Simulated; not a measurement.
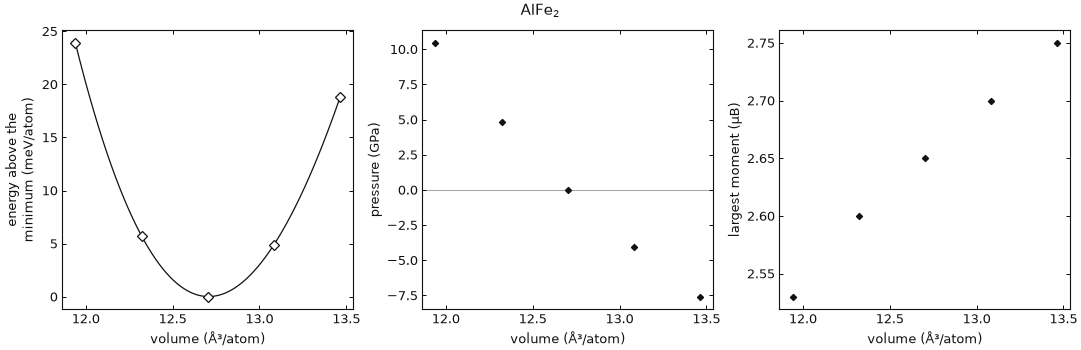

Plotted: energy above the minimum, pressure and largest moment against volume for AlFe₂, space group P6/mmm (No. 191).

Structure:
```xyz
3
Lattice="4.1650 0.0000 0.0000 -2.0825 3.6070 0.0000 0.0000 0.0000 2.5364" Properties=species:S:1:pos:R:3 pbc="T T T"
Al    0.0000    0.0000    0.0000
Fe    0.0000    2.4047    1.2682
Fe    2.0825    1.2023    1.2682
```

Calculation: third-order Birch-Murnaghan fit to density functional energies at scaled volumes of the given relaxed cell, shape and atoms relaxed at each volume (as far as symmetry leaves them free); energies count from the fitted minimum; plane waves with PAW datasets, Γ-centred k mesh. Level: r2SCAN, collinear spin. The state reached is ferromagnetic.

- wave cutoff: 500 eV
- k mesh: 12×12×16
- occupations: Gaussian
- smearing width: 0.1 eV

> Give the fitted equation-of-state parameters.

A third-order Birch–Murnaghan fit gives V0 = 12.71 Å³/atom, B0 = 148 GPa and B′ = 4.4.

> Read off the course of the pressure.

It falls from 10.45 GPa at volume 11.940 Å³/atom to −7.59 GPa at 13.464 Å³/atom, and changes sign near 12.70 Å³/atom.

Keep in mind: state may not be the lowest.

The computed values:

| volume (Å³/atom) | energy above the minimum (meV/atom) | pressure (GPa) | largest moment (μB) |
| --- | --- | --- | --- |
| 11.940 | 23.9 | 10.45 | 2.53 |
| 12.321 | 5.7 | 4.86 | 2.60 |
| 12.702 | 0.0 | 0.01 | 2.65 |
| 13.083 | 4.9 | −4.06 | 2.70 |
| 13.464 | 18.8 | −7.59 | 2.75 |

Wall time of the runs with 3 atoms in the input, where recorded: r2SCAN fixed-volume relaxation (4 runs), 2.2 to 3.1 min each; r2SCAN cell relaxation, 5.1 min. They ran on one thread of Arm Neoverse V1. Launch command: `dft run input.yaml --threads 1 --pin off --max-ram 2560MiB --backend cpu --events-out ev --progress --plain --runs-dir out`. The times give a sense of scale, and aren't a controlled comparison. The hosts were shared, and the program was a development build.
